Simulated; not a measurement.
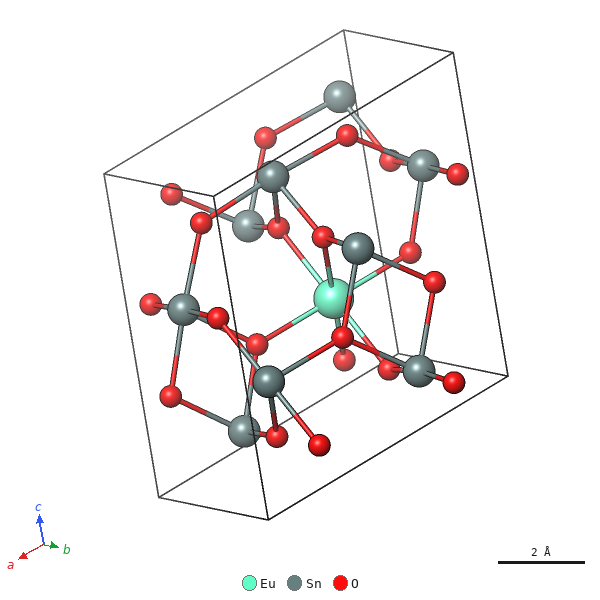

The crystal in a ball-and-stick representation, seen from a general direction. The supercell is drawn as a box. The host is SnO₂, in a cell of 24 sites, and the cell is neutral.

### How does this supercell depart from the perfect host?

Europium on a tin site (a substitutional impurity). It is bonded to six O in a distorted octahedral arrangement at about 2.2 to 2.3 Å.

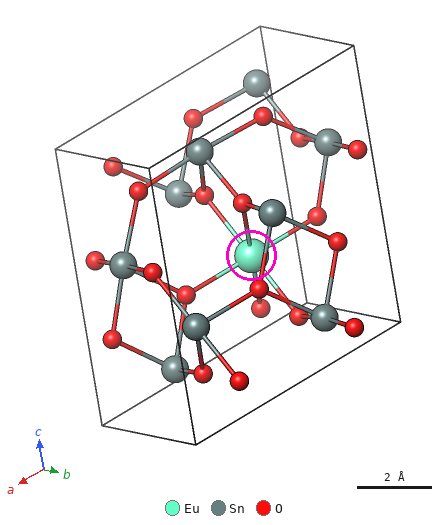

The same cell with a ring at the defect's site.

The atoms were relaxed in the host's cell with DFT PBE+U, scalar-relativistic, plane waves, PAW.

A run of the PBE+U relaxation behind this (24 atoms in its input) took 45 s on 8 threads of Arm Neoverse V2, with a peak memory of 1.8 GiB. The machine was shared, and the program was a development build.
